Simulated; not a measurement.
SnO₂

Input file:

```
crystal:
  lattice:
    - [1.618626461, -2.8035432689, 0.0]
    - [1.618626461, 0.934514423, 4.291825746]
    - [-4.855879383, -2.8035432689, 0.0]
  atoms:
    - { symbol: Sn, position: [0.5420109282, 0.4180356397, -0.0250859565] }
    - { symbol: Sn, position: [-0.0420109282, 0.5819643603, 0.5250859565] }
    - { symbol: O, position: [0.4800750937, 0.7612893544, 0.7856800509] }
    - { symbol: O, position: [1.0199249063, 0.7003107614, 0.2015199877] }
    - { symbol: O, position: [0.4800750937, 0.2996892386, 0.2984800123] }
    - { symbol: O, position: [1.0199249063, 0.2387106456, 0.7143199491] }
basis:
  ecutwfc: 520.0
kpoints:
  mp_grid: { grid: [8, 6, 6] }
hamiltonian:
  xc: pbe
  pseudopotentials: { kind: paw, paw: { folder: soft_1 } }
  dispersion: d3bj
scf:
  occupations: { method: gaussian, width: 0.05 }
output:
  forces: true
  stress: true
  eigenvalues: true
  write_density: true
  write_potential: true
  elf: true
  volumetric_format: npy
```

Launched as:

```sh
dft run input.yaml --threads 2 --pin off --max-ram 4096MiB --backend cpu --events-out ev --progress --plain --runs-dir out
```

Below, planes, directions and counts refer to the conventional cell (a = 3.24 Å, b = 4.68 Å, c = 5.61 Å, α = 113.53°, β = 90.00°, γ = 90.00°).

Space group P-1; a point of a scan over the structure, not its minimum; a cell that goes back to a database of computed crystals (as listed there, or changed since), not necessarily the ambient phase; not relaxed (largest force 1.6 eV/Å); computed pressure about −4 GPa in this cell; PAW files of the earlier set (soft_1).

The calculation used an electronic-structure code, DFT PBE+D3(BJ), scalar-relativistic, plane waves, PAW.

What will maps of the valence pseudo-density and electron localisation function show?

Answer. Sn–O (2.06 Å): the density is about 0.66 e/Å³ at the midpoint; the ELF peaks at about 0.80 in the valence shell of O, 0.6 Å from its nucleus, and is about 0.30 at the midpoint; no shared electron pair shows on this line.
Sn–O (2.26 Å): the density is about 0.43 e/Å³ at the midpoint; the ELF peaks at about 0.85 in the valence shell of O, 0.6 Å from its nucleus, and is about 0.25 at the midpoint: no shared electron pair shows on this line.

Metal or insulator at this level of theory?

Answer. It is gapped, with a Kohn–Sham gap of 0.76 eV on the k-point mesh, an upper bound to the gap of this method.

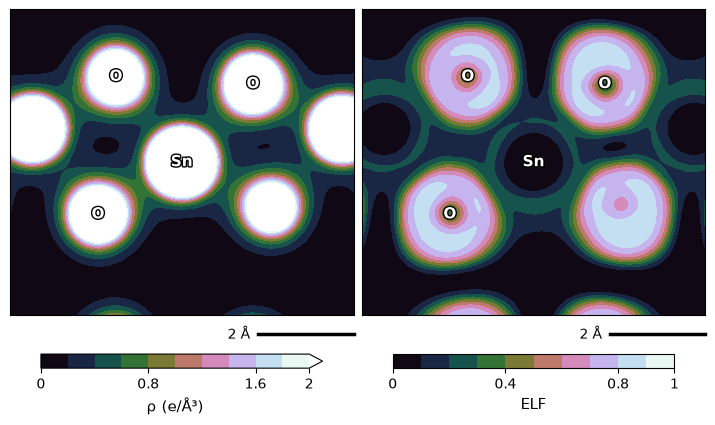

Computed valence pseudo-density and electron localisation function on the (111) plane of the conventional cell, in this order. Atoms just off the plane (Sn, 0.3 Å away and O, 0.3 Å away) can leave unmarked features too.

Core electrons are frozen (PAW), and the valence fields are smoothed inside the atomic spheres.

The PBE+D3(BJ) single point behind this (6 atoms in its input) took 17 s of wall time on 2 threads of AMD EPYC 7R43 (Zen 3), with a peak memory of 0.65 GiB. The host was shared, and the program was a development build.
